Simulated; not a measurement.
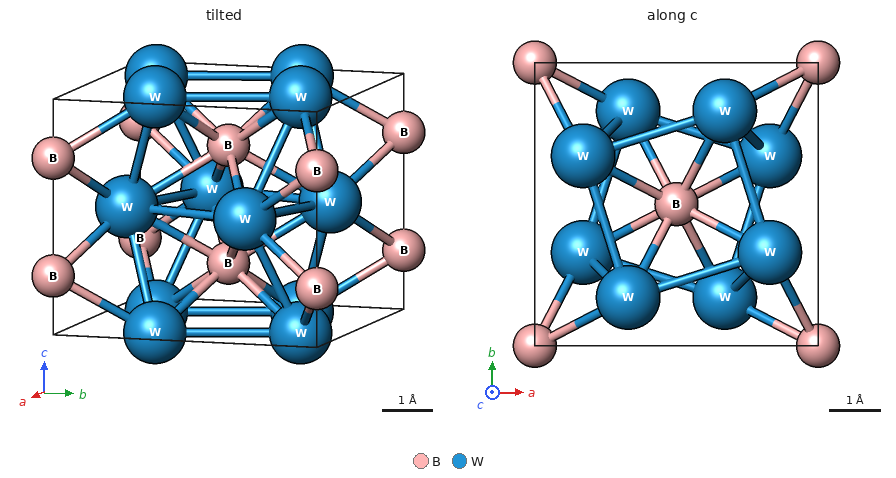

The image is a ball-and-stick drawing of a crystal, viewed slightly off an axis and along the c axis. Lines trace the edges of the conventional unit cell.

BW$_{2}$, space group I4/mcm (No. 140), a = 5.583 Å, b = 5.583 Å, c = 4.787 Å, α = 90.00°, β = 90.00°, γ = 90.00°. Origin of the cell: a structure as deposited in the Crystallography Open Database. Earlier steps of the study, as a rule a relaxation of our own, may have changed the cell and positions, so they can lie some per cent off the listed ones. It was run through an electronic-structure code as a DFT input.

This one geometry was computed with an electronic-structure code (DFT, plane waves, PAW) at four levels of theory: LDA, PBEsol, PBE with spin-orbit coupling and r2SCAN.

Question: Which level gives the highest pressure at this volume, and what does that say about its equilibrium volume?

Answer: Highest: PBE with spin-orbit coupling (0.0 GPa), which points to the largest equilibrium volume. Lowest, with the smallest volume: LDA (-13.6 GPa). Levels within 0.5 GPa of each other can't be told apart.

Question: How does the band gap change with the level of theory?

Answer: All levels give a metal.

Question: Collect the results in a table.

Answer:
| level | cutoff (eV) | k-mesh of the run's cell | gap (eV) | pressure (GPa) |
| --- | --- | --- | --- | --- |
| LDA | 420 | 8×8×8 | metal | -13.6 |
| PBEsol | 420 | 8×8×8 | metal | -7.9 |
| PBE with spin-orbit coupling | 420 | 8×8×8 | metal | 0.0 |
| r2SCAN | 500 | 8×8×8 | metal | -4.6 |

Gaps are taken on the k-mesh, the band path or extra points of each run.

Wall times with 6 atoms in the input: LDA single point, 3.3 s; PBEsol single point, 3.3 s; r2SCAN single point, 8.3 s; PBE single point with spin-orbit coupling, 29 s. They ran on 4 threads of Arm Neoverse V2. Launch command: `dft run input.yaml --threads 4 --pin off --max-ram 7168MiB --backend cpu --events-out ev --progress --plain --runs-dir out`. The times give a sense of scale, and aren't a controlled comparison. The hosts were shared, and the program was a development build.
